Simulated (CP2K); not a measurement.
# Sb (I4/mmm) in CP2K: further runs

One crystal, Sb, is run at these levels: PBEsol, LDA; tasks: band structure.

Program: CP2K 2026.2. These are calculated values, not measurements. Logs are shortened: lines on timing, memory, paths and dates and some standing lists are left out, and cuts for length are marked.

## (1) Starting point

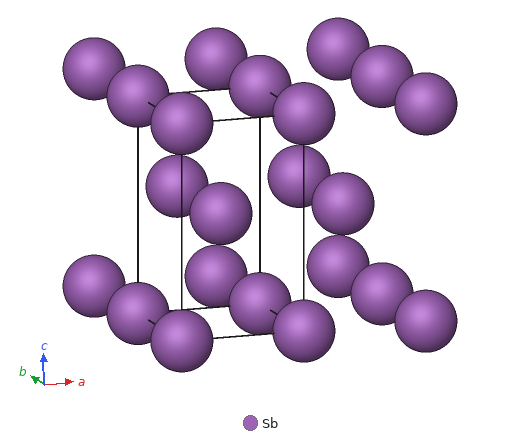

The structure, seen slightly off an axis (antimony purple).

This isn't the form of Sb at room conditions, which is rhombohedral.

## (2) Band structure, PBEsol

File sb_bands.inp:

```
&GLOBAL
  PROJECT sb_bands
  RUN_TYPE ENERGY_FORCE
  PRINT_LEVEL LOW
&END GLOBAL
&FORCE_EVAL
  METHOD QS
  STRESS_TENSOR ANALYTICAL
  &DFT
    BASIS_SET_FILE_NAME BASIS_MOLOPT_UZH
    POTENTIAL_FILE_NAME POTENTIAL_UZH
    &MGRID
      CUTOFF 450
      REL_CUTOFF 60
      NGRIDS 4
    &END MGRID
    &QS
      METHOD GPW
      EPS_DEFAULT 1.0E-10
    &END QS
    &KPOINTS
      SCHEME MONKHORST-PACK 12 12 12
      GAMMA_CENTERED T
      SYMMETRY T
      SYMMETRY_BACKEND SPGLIB
    &END KPOINTS
    &SCF
      SCF_GUESS ATOMIC
      EPS_SCF 1.0E-6
      MAX_SCF 100
      ADDED_MOS 8
      CHOLESKY OFF
      EPS_EIGVAL 1.0E-7
      &DIAGONALIZATION ON
        ALGORITHM STANDARD
      &END DIAGONALIZATION
      &MIXING ON
        METHOD BROYDEN_MIXING
        ALPHA 0.4
        BETA 1.5
        NBUFFER 8
      &END MIXING
      &SMEAR ON
        METHOD FERMI_DIRAC
        ELECTRONIC_TEMPERATURE [K] 116.045
      &END SMEAR
    &END SCF
    &XC
      &XC_FUNCTIONAL
        &GGA_X_PBE_SOL
        &END GGA_X_PBE_SOL
        &GGA_C_PBE_SOL
        &END GGA_C_PBE_SOL
      &END XC_FUNCTIONAL
    &END XC
    &PRINT
      &KPOINTS ON
      &END KPOINTS
      &MULLIKEN ON
      &END MULLIKEN
      &MO ON
        ENERGIES T
        OCCUPATION_NUMBERS T
        &EACH
          QS_SCF 0
        &END EACH
        ADD_LAST NUMERIC
      &END MO
      &LOWDIN ON
      &END LOWDIN
      &HIRSHFELD ON
        SHAPE_FUNCTION DENSITY
      &END HIRSHFELD
      &BAND_STRUCTURE
        FILE_NAME bands.bs
        ADDED_MOS 6
        &KPOINT_SET
          UNITS B_VECTOR
          NPOINTS 10
          SPECIAL_POINT GAMMA 0.00000000 0.00000000 0.00000000
          SPECIAL_POINT X 0.50000000 -0.50000000 0.00000000
          SPECIAL_POINT Y 0.50000000 -0.50000000 0.16897422
          SPECIAL_POINT S 0.33448711 -0.33448711 0.33448711
          SPECIAL_POINT GAMMA 0.00000000 0.00000000 0.00000000
          SPECIAL_POINT Z 0.50000000 0.50000000 -0.50000000
          SPECIAL_POINT S1 0.66551289 0.33448711 -0.33448711
          SPECIAL_POINT N 0.50000000 0.00000000 0.00000000
          SPECIAL_POINT P 0.75000000 -0.25000000 -0.25000000
          SPECIAL_POINT Y1 0.83102578 0.16897422 -0.50000000
          SPECIAL_POINT Z 0.50000000 0.50000000 -0.50000000
        &END KPOINT_SET
        &KPOINT_SET
          UNITS B_VECTOR
          NPOINTS 10
          SPECIAL_POINT X 0.50000000 -0.50000000 0.00000000
          SPECIAL_POINT P 0.75000000 -0.25000000 -0.25000000
        &END KPOINT_SET
      &END BAND_STRUCTURE
    &END PRINT
  &END DFT
  &SUBSYS
    &CELL
      ABC 3.5107788243 3.5107788242 3.5107788243
      ALPHA_BETA_GAMMA 126.6335899791 126.6335899777 78.8492627155
      PERIODIC XYZ
    &END CELL
    &COORD
      Sb  0.0000000000 0.0000000000 0.0000000000
    &END COORD
    &KIND Sb
      BASIS_SET TZVP-MOLOPT-PBE-GTH-q5
      POTENTIAL GTH-PBE-q5
    &END KIND
    &PRINT
      &ATOMIC_COORDINATES ON
      &END ATOMIC_COORDINATES
      &CELL ON
      &END CELL
      &SYMMETRY ON
      &END SYMMETRY
    &END PRINT
  &END SUBSYS
  &PRINT
    &FORCES ON
    &END FORCES
    &STRESS_TENSOR ON
    &END STRESS_TENSOR
  &END PRINT
&END FORCE_EVAL
```

Potentials or basis: POTENTIAL_UZH Sb GTH-PBE-q5; TZVP-MOLOPT-PBE-GTH basis.

Run with:

```
> OMP_NUM_THREADS=1 cp2k.psmp -i sb_bands.inp -o sb_bands.out
```

sb_bands.out:

```text

 CP2K| version string:                                       CP2K version 2026.2
 CP2K| Input file name                                              sb_bands.inp

 GLOBAL| Force Environment number                                              1
 GLOBAL| Basis set file name                                    BASIS_MOLOPT_UZH
 GLOBAL| Potential file name                                       POTENTIAL_UZH
 GLOBAL| MM Potential file name                                     MM_POTENTIAL
 GLOBAL| Coordinate file name                                      __STD_INPUT__
 GLOBAL| Method name                                                        CP2K
 GLOBAL| Project name                                                   sb_bands
 GLOBAL| Run type                                                   ENERGY_FORCE
 GLOBAL| FFT library                                                       FFTW3
 GLOBAL| Diagonalization library                                       ScaLAPACK
 GLOBAL| Cholesky decomposition library                                ScaLAPACK
 GLOBAL| DGEMM library                                                      BLAS
 GLOBAL| Direct generalized diagonalization requested                          F
 GLOBAL| Matrix multiplication library                                 ScaLAPACK
 GLOBAL| Global print level                                                  LOW
 GLOBAL| Total number of message passing processes                             1
 GLOBAL| Number of threads for this process                                    1
 GLOBAL| CPU model name                                                  UNKNOWN

 CELL| Volume [angstrom^3]:                                            26.961864
 CELL| Vector a [angstrom]:       3.511     0.000     0.000   |a| =     3.510779
 CELL| Vector b [angstrom]:       0.679     3.445     0.000   |b| =     3.510779
 CELL| Vector c [angstrom]:      -2.095    -1.722     2.230   |c| =     3.510779
 CELL| Angle (b,c), alpha [degree]:                                   126.633590
 CELL| Angle (a,c), beta  [degree]:                                   126.633590
 CELL| Angle (a,b), gamma [degree]:                                    78.849263
 CELL| Numerically orthorhombic:                                              NO
 CELL| Periodicity                                                           XYZ

 CELL_REF| Volume [angstrom^3]:                                        26.961864
 CELL_REF| Vector a [angstrom     3.511     0.000     0.000   |a| =     3.510779
 CELL_REF| Vector b [angstrom     0.679     3.445     0.000   |b| =     3.510779
 CELL_REF| Vector c [angstrom    -2.095    -1.722     2.230   |c| =     3.510779
 CELL_REF| Angle (b,c), alpha [degree]:                               126.633590
 CELL_REF| Angle (a,c), beta  [degree]:                               126.633590
 CELL_REF| Angle (a,b), gamma [degree]:                                78.849263
 CELL_REF| Numerically orthorhombic:                                          NO
 CELL_REF| Periodicity                                                       XYZ

 GENERATE|  Preliminary Number of Bonds generated:                             0
 GENERATE|  Achieved consistency in connectivity generation.

 *******************************************************************************
 *******************************************************************************
 **            Copyright (C) by CP2K developers group (2000-2026)             **
 *******************************************************************************

 TOTAL NUMBERS AND MAXIMUM NUMBERS

  Total number of            - Atomic kinds:                                   1
                             - Atoms:                                          1
                             - Shell sets:                                     1
                             - Shells:                                         7
                             - Primitive Cartesian functions:                  4
                             - Cartesian basis functions:                     18
                             - Spherical basis functions:                     17

  Maximum angular momentum of- Orbital basis functions:                        2
                             - Local part of the GTH pseudopotential:          0
                             - Non-local part of the GTH pseudopotential:      4

 MODULE QUICKSTEP: ATOMIC COORDINATES IN ANGSTROM

   Atom Kind Element         X             Y             Z       Z(eff)     Mass
      1    1 Sb   51      0.000000      0.000000      0.000000   5.0000 121.7600

 Crystal Symmetry Information
       International Symbol:                                              I4/mmm
       Point Group Symbol:                                                 4/mmm
[... 106 lines left out ...]
    11 Broy./Diag. 0.40E+00    1.1     0.00000202        -5.5118287965 -1.85E-07
    12 Broy./Diag. 0.40E+00    1.1     0.00000050        -5.5118289893 -1.93E-07

  *** SCF run converged in    12 steps ***

  Electronic density on regular grids:         -4.9999999999        0.0000000001
  Core density on regular grids:                4.9999999983       -0.0000000017
  Total charge density on r-space grids:       -0.0000000016
  Total charge density g-space grids:          -0.0000000016

  Overlap energy of the core charge distribution:               0.00000000000780
  Self energy of the core charge distribution:                -11.95317330209555
  Core Hamiltonian energy:                                      2.42874409242999
  Hartree energy:                                               5.40307207777545
  Exchange-correlation energy:                                 -1.39045739473279
  Electronic entropic energy:                                  -0.00001446269084
  Fermi energy:                                                 0.24026505287443

  Total energy:                                                -5.51182898926574
  Total energy (extrapolated to T->0):                         -5.51182175792032

 MO| EIGENVALUES AND OCCUPATION NUMBERS FOR K POINT 1
 MO|
 MO|  Index      Eigenvalue [a.u.]        Eigenvalue [eV]             Occupation
 MO|      1              -0.096496              -2.625787               2.000000
 MO|      2               0.086955               2.366162               2.000000
 MO|      3               0.214523               5.837474               2.000000
 MO|      4               0.235034               6.395592               1.999999
 MO|      5               0.626301              17.042509               0.000000
 MO|      6               0.677846              18.445122               0.000000
 MO|      7               0.810901              22.065745               0.000000
 MO|      8               0.885236              24.088492               0.000000
 MO|      9               0.973104              26.479519               0.000000
 MO|     10               1.229176              33.447590               0.000000
 MO|     11               1.247051              33.933989               0.000000
 MO| Sum:                                                               7.999999
 MO| E(Fermi):            0.240265 a.u.          6.537945 eV
[... 218 lines left out ...]
 MO|      1              -0.093237              -2.537111               2.000000
 MO|      2               0.086762               2.360927               2.000000
 MO|      3               0.209484               5.700353               2.000000
 MO|      4               0.291233               7.924858               0.000000
 MO|      5               0.570724              15.530184               0.000000
 MO|      6               0.708190              19.270841               0.000000
 MO|      7               0.740475              20.149351               0.000000
 MO|      8               0.848629              23.092366               0.000000
 MO|      9               0.942813              25.655241               0.000000
 MO|     10               1.141069              31.050075               0.000000
 MO|     11               1.270837              34.581229               0.000000
 MO| Sum:                                                               6.000000
 MO| E(Fermi):            0.240265 a.u.          6.537945 eV
 MO| Band gap:            0.081749 a.u.          2.224505 eV

 [... the levels of further k-points ...]

 !-----------------------------------------------------------------------------!
                     Mulliken Population Analysis

 #  Atom  Element  Kind  Atomic population                           Net charge
       1     Sb       1          5.000000                              0.000000
 # Total charge                              5.000000                  0.000000

 !-----------------------------------------------------------------------------!

 !-----------------------------------------------------------------------------!
                           Hirshfeld Charges

  #Atom  Element  Kind  Ref Charge     Population                    Net charge
      1       Sb     1       5.000          5.000                        -0.000

  Total Charge                                                           -0.000
 !-----------------------------------------------------------------------------!

 LOWDIN POPULATION ANALYSIS

 #  Atom  Element  Kind  Atomic population                           Net charge
       1     Sb       1          5.000000                              0.000000
 # Total charge                              5.000000                  0.000000

 KPOINTS| Band Structure Calculation
 KPOINTS| Number of k-point sets                                               2
 KPOINTS| Number of added MOs/bands                                            6
 KPOINTS| Number of k-points in set    1                                     101
 KPOINTS| In units of b-vector [2pi/Bohr]
 KPOINTS| Special point     1       GAMMA     0.000000     0.000000     0.000000
 KPOINTS| Special point     2           X     0.500000    -0.500000     0.000000
 KPOINTS| Special point     3           Y     0.500000    -0.500000     0.168974
 KPOINTS| Special point     4           S     0.334487    -0.334487     0.334487
 KPOINTS| Special point     5       GAMMA     0.000000     0.000000     0.000000
 KPOINTS| Special point     6           Z     0.500000     0.500000    -0.500000
 KPOINTS| Special point     7          S1     0.665513     0.334487    -0.334487
 KPOINTS| Special point     8           N     0.500000     0.000000     0.000000
 KPOINTS| Special point     9           P     0.750000    -0.250000    -0.250000
 KPOINTS| Special point    10          Y1     0.831026     0.168974    -0.500000
 KPOINTS| Special point    11           Z     0.500000     0.500000    -0.500000
 KPOINTS| Number of k-points in set    2                                      11
 KPOINTS| In units of b-vector [2pi/Bohr]
 KPOINTS| Special point     1           X     0.500000    -0.500000     0.000000
 KPOINTS| Special point     2           P     0.750000    -0.250000    -0.250000

 ENERGY| Total FORCE_EVAL ( QS ) energy [hartree]             -5.511828925841243

 FORCES| Atomic forces [hartree/bohr]
 FORCES|   Atom     x               y               z               |f|
 FORCES|      1 -1.18053009E-14 -2.50305502E-14  4.04467441E-14   4.90084960E-14
 FORCES| Sum    -1.18053009E-14 -2.50305502E-14  4.04467441E-14
 FORCES| Total atomic force                                       4.90084960E-14

 STRESS| Analytical stress tensor [bar]
 STRESS|                        x                   y                   z
 STRESS|      x        1.59395640819E+04  -6.14160277168E+03   8.11749445430E-03
 STRESS|      y       -6.14160277168E+03   1.83607655555E+04  -8.55333142097E-03
 STRESS|      z        8.11749445430E-03  -8.55333142097E-03   2.34102746206E+04
 STRESS| 1/3 Trace                                             1.92368680860E+04
 STRESS| Determinant                                           5.96829300650E+12

 STRESS| Eigenvectors and eigenvalues of the analytical stress tensor [bar]
 STRESS|                        1                   2                   3
 STRESS| Eigenvalues   1.08903853698E+04   2.34099438493E+04   2.34102750389E+04
 STRESS|      x           0.772461491848     -0.634660462539      0.022568582180
 STRESS|      y           0.635061606155      0.771973561838     -0.027451342602
 STRESS|      z          -0.000000066978      0.035537545108      0.999368341948
```

It took 16 s on 1 thread of Arm Neoverse V2, shared host; peak memory 0.22 GiB.

What came out:

```yaml
Free_energy: -149.9845 eV
Pressure: 1.9 GPa
Band_gap_on_the_k_mesh: none (metal or under the smearing width)
```

Levels at the corners of the path, in eV from the Fermi level:
| point | band 1 | band 2 | band 3 | band 4 | band 5 | band 6 | band 7 |
| --- | --- | --- | --- | --- | --- | --- | --- |
| Γ | -13.02 | 4.62 | 5.63 | 5.63 | 10.17 | 11.32 | 12.39 |
| X | -6.64 | -4.49 | -1.00 | 0.65 | 3.87 | 4.84 | 17.52 |
| Y | -7.24 | -3.52 | -2.35 | -1.91 | 7.73 | 10.09 | 18.54 |
| S | -8.40 | -4.17 | -4.04 | 3.84 | 8.39 | 14.97 | 15.43 |
| Γ | -13.02 | 4.62 | 5.63 | 5.63 | 10.17 | 11.32 | 12.39 |
| Z | -9.30 | -5.79 | 2.23 | 2.23 | 6.48 | 6.73 | 23.02 |
| S1 | -8.40 | -4.17 | -4.04 | 3.84 | 8.39 | 14.97 | 15.43 |
| N | -9.15 | -5.93 | 1.90 | 5.58 | 6.61 | 11.24 | 12.39 |
| P | -6.52 | -3.23 | -3.23 | -0.71 | 7.15 | 10.02 | 10.02 |
| Y1 | -7.24 | -3.52 | -2.35 | -1.91 | 7.73 | 10.09 | 18.54 |
| Z | -9.30 | -5.79 | 2.23 | 2.23 | 6.48 | 6.73 | 23.02 |
| X | -6.64 | -4.49 | -1.00 | 0.65 | 3.87 | 4.84 | 17.52 |
| P | -6.52 | -3.23 | -3.23 | -0.71 | 7.15 | 10.02 | 10.02 |

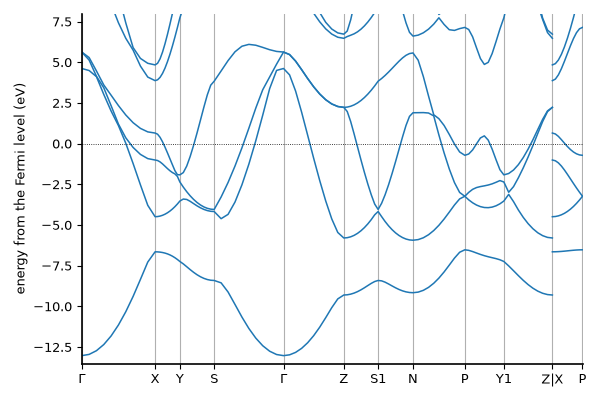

Bands along the path.

Caveat: the potentials were made for another functional, which shifts forces and pressure; spin-orbit coupling is left out, which moves the levels of the heavy elements; the basis of atomic orbitals isn't converged, which shifts pressures, moduli and gaps.

(Continued in part 2 of 2.)
